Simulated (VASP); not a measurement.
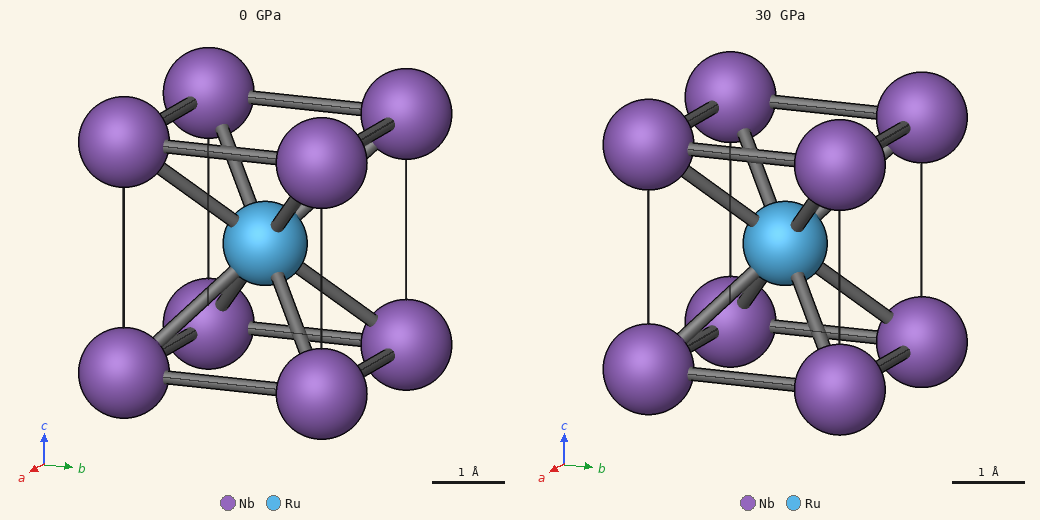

NbRu, space group P4/mmm (No. 123), relaxed (cell and atoms) under a series of hydrostatic pressures; the conventional cell is drawn at the lowest and the highest, to one scale (sticks follow a distance rule). The start was a structure as deposited in the Crystallography Open Database.

Alike in all runs: VASP 6.6.1; functional LDA; VASP's PAW LDA potentials, release 64 (Ru_pv, Nb_sv); cutoff 600 eV; k mesh 9 × 9 × 8 on the run's cell of 2 atoms; occupations fermi-dirac, width 0.05 eV; no spin polarisation; no spin-orbit coupling.

| pressure (GPa) | volume (Å³/atom) | a (Å) | c (Å) |
| --- | --- | --- | --- |
| 0.0 | 15.207 | 3.016 | 3.343 |
| 2.1 | ? | ? | ? |
| 5.1 | 14.927 | 2.998 | 3.323 |
| 10.0 | 14.687 | 2.981 | 3.304 |
| 20.1 | 14.244 | 2.949 | 3.277 |
| 30.0 | 13.863 | 2.919 | 3.253 |

Question: What equation of state do the given rows imply, and what volume does it predict for the missing row?

Answer: The fit gives V0 = 15.20 Å³/atom, B0 = 268 GPa and B0′ = 4.1, which puts the volume at 2.1 GPa at 15.09 Å³/atom. The run gave volume 15.088 Å³/atom; a 3.009 Å; c 3.334 Å.

Question: Which axis yields most up to 30 GPa?

Answer: The a axis: a −3.2 %, c −2.7 %, against −8.8 % in volume.

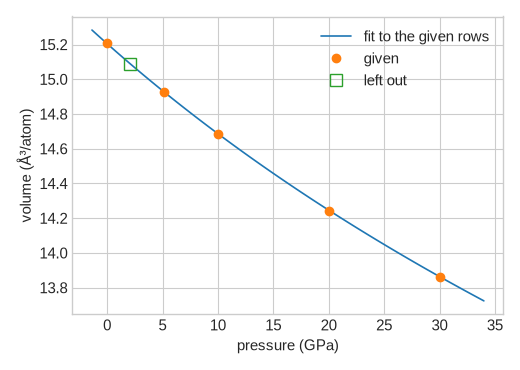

Volume against pressure, with the fit. The structure was kept in its own symmetry, so a change to another phase within this range wouldn't be seen.

Timing: 6 timed runs behind this (LDA cell relaxation; inputs of 2 atoms) took 3.2 to 6.1 min of wall time each (median 5.2 min), on one MPI rank of Intel Xeon Platinum 8375C (Ice Lake). Launch command: `mpirun -np 1 vasp_std > vasp.out`. The hosts were shared with other jobs.
